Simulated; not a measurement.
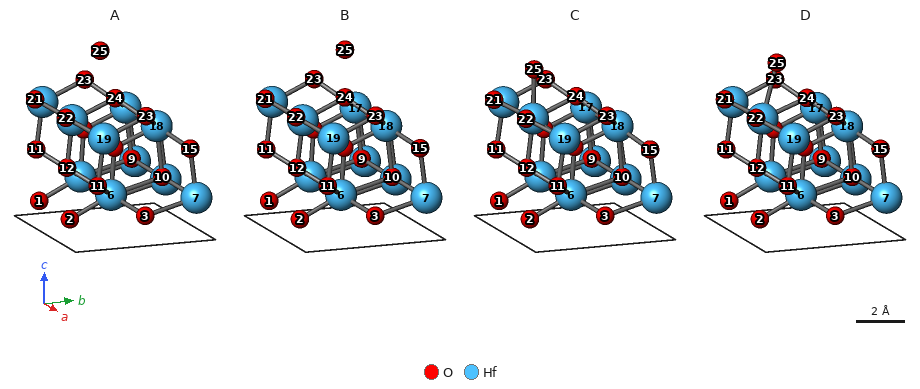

4 geometries from one constrained relaxation of a slab of composition Hf8O17 (cut from the P4_2/nmc phase), in shuffled order. Style: ball-and-stick. Shown: the cell of the calculation, outlined in the plane, without the vacuum (origin shifted), slightly off an axis.

Case: 1 O a cell, anchor, over a top O site. The slab is the (1 0 1) face of HfO2 with O on it. 12 atoms are held fixed.

These are results of DFT PBE+D3(BJ), scalar-relativistic, plane waves, PAW, not measurements. Set-up: plane-wave cutoff 420 eV; k-point mesh 2 × 3 × 1; occupations gaussian; smearing width 0.05 eV; collinear spin; dipole correction; atoms relaxed in a fixed cell; force threshold 0.04 eV/Å; at most 100 steps.

Put them in the order of the run, from the start to the converged end.

Answer. B, A, D, C. They are steps 0, 4, 8, 16, at +0.913 eV per cell of the calculation, +0.752 eV per cell of the calculation, +0.257 eV per cell of the calculation relative to the last. Over 16 geometry steps the energy falls by 0.913 eV per cell of the calculation. Largest force component left free by the constraints: 0.71 eV/Å at the start, 0.017 eV/Å at the end. The atom that moves furthest is an O atom (1.97 Å at 69° to the normal (−c side)). By element the largest moves are O 1.97 Å, Hf 0.07 Å. The cell doesn't change. Near-neighbour distances that change, for instance: Hf–O 3.467 → 2.120 Å, Hf–O 2.364 → 2.281 Å, Hf–O 2.053 → 2.127 Å, Hf–O 2.526 → 2.591 Å. New near contacts form: Hf–O (3.47 → 2.12 Å). Bond angles that change, for instance: Hf–O–Hf 119.1° → 123.8°, Hf–O–Hf 110.8° → 114.7°.

Limits of the set-up: the periodic images lie only 6.3 Å apart, so the values are limited by the cell's size.

The PBE+D3(BJ) relaxation behind this (25 atoms in its input) needed 4.7 min of wall time on 8 threads of Intel Xeon 6975P-C (Granite Rapids), with a peak memory of 5.5 GiB. The command was `dft run input.yaml --threads 8 --pin off --max-ram 20480MiB --backend cpu --events-out ev --progress --plain --runs-dir out`. The host was shared, so the time is rough. The program was a development build.
